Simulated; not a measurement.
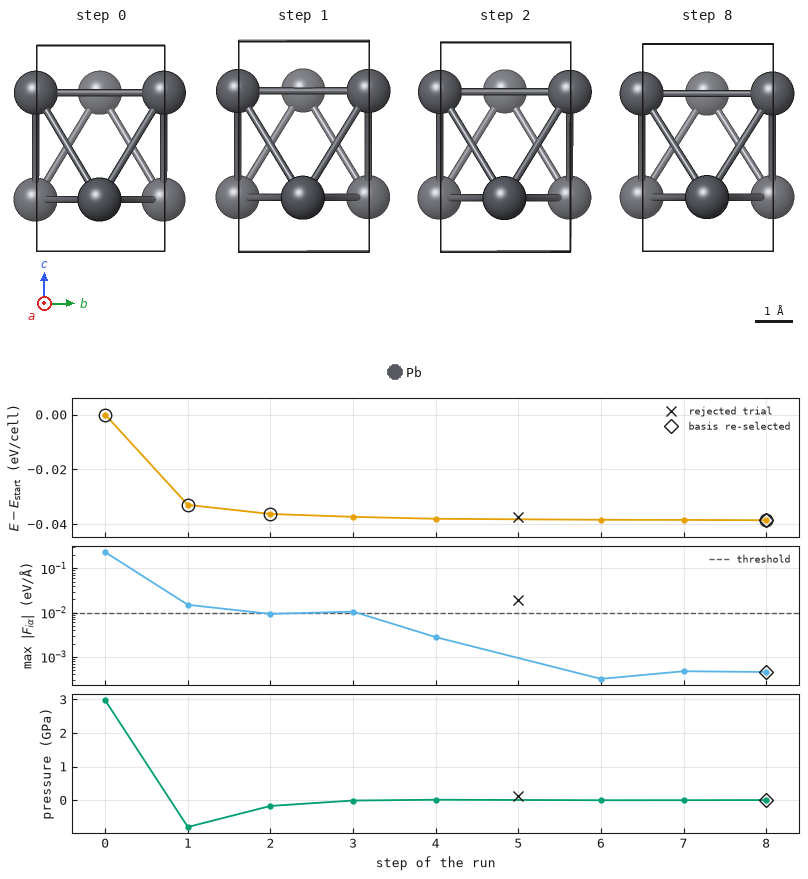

Frames of a relaxation of a crystal of Pb (set up in P-1), marked on the history of the run. Style: ball-and-stick. Shown: the conventional cell (2 times the calculation's cell), along the a axis. Lengths and directions refer to the drawn axes.

Case: atoms shaken by about 0.15 Å, then relaxed with the cell.

Theory: DFT, r2SCAN, PAW with the program's default frozen-core files, scalar-relativistic. Set-up: plane-wave cutoff 500 eV; k-point mesh 7 × 7 × 4; occupations fermi dirac; smearing width 0.05 eV; no spin polarisation; cell and atoms relaxed; force threshold 0.01 eV/Å; at most 80 steps.

> What happens along the run?

After 6 accepted moves (8 points after the start) the energy has fallen by 38.5 meV per cell of the calculation. Largest force component: 0.23 eV/Å at the start, 0.00045 eV/Å at the end. The pressure goes from 2.97 to 0.00 GPa. The line search rejected the trial step at point 5 of the run, counted from 0. At 1 point the geometry stayed and the basis and grid were re-selected for the new cell (energy shift of 0.1 meV per cell of the calculation at most each time). The largest moves relative to the cell, 0.081 Å, are those of Pb atoms. The volume changes by +5.2 %, with a 6.028 → 6.158 Å (+2.2 %), b 3.480 → 3.556 Å (+2.2 %), c 5.590 → 5.632 Å (+0.8 %). Among the contacts that change: Pb–Pb 3.286 → 3.486 Å, Pb–Pb 3.385 → 3.484 Å, Pb–Pb 3.571 → 3.485 Å, Pb–Pb 3.480 → 3.556 Å. The space group (tolerance 0.01 Å) goes from P-1 (No. 2) to P6_3/mmc (No. 194). The run took 2.3 min on 1 thread of Arm Neoverse V2, with other jobs on the host, peak memory 0.58 GiB. Energy changes below include the shifts from bases selected anew. From step 0 to 1: Pb atoms move most (0.04 Å), volume +7.3 %, energy −33.0 meV per cell of the calculation. From step 1 to 2: volume −1.5 %, energy −3.3 meV per cell of the calculation. From step 2 to 8: Pb atoms move most (0.05 Å), volume −0.5 %, energy −2.3 meV per cell of the calculation.
